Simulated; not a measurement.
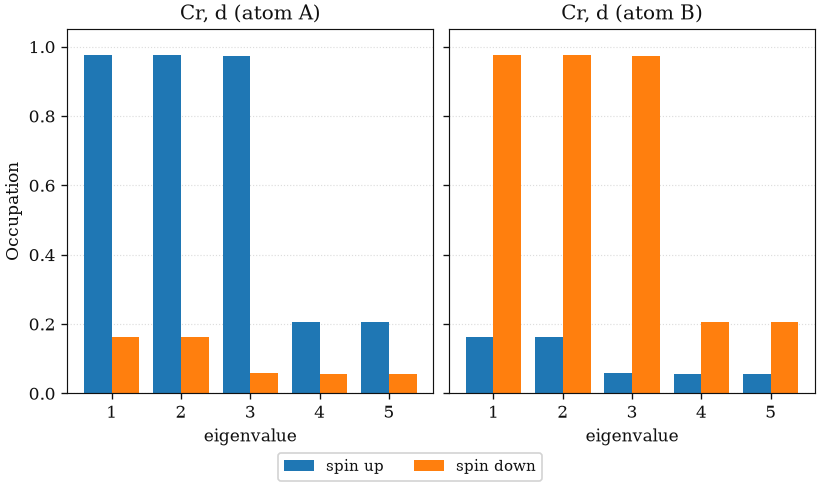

Write a caption with the findings.

Eigenvalues of the local occupation matrix of the d shell, one panel for each unlike atom (Löwdin-orthogonalised atomic projectors). System: CrF₃, space group R-3c (No. 167), 8 atoms in the cell, a database entry, rescaled. Level of theory: DFT with r2SCAN, PAW plane waves, Ueff = 6.78 eV on Cr d, spin-polarised, 5×5×5 k mesh, 500 eV cutoff.

Counting eigenvalues over 0.6 as filled, Cr (atom A) has 3 filled d states (d³), 3 up and 0 down; the eigenvalues sum to 3.8; Cr (atom B) has 3 filled d states (d³), 0 up and 3 down; the eigenvalues sum to 3.8. The small eigenvalues come from mixing with neighbours' orbitals.

The run behind this (8 atoms in its input) needed 89 s of wall time on one thread (processor not recorded). The program was a development build.
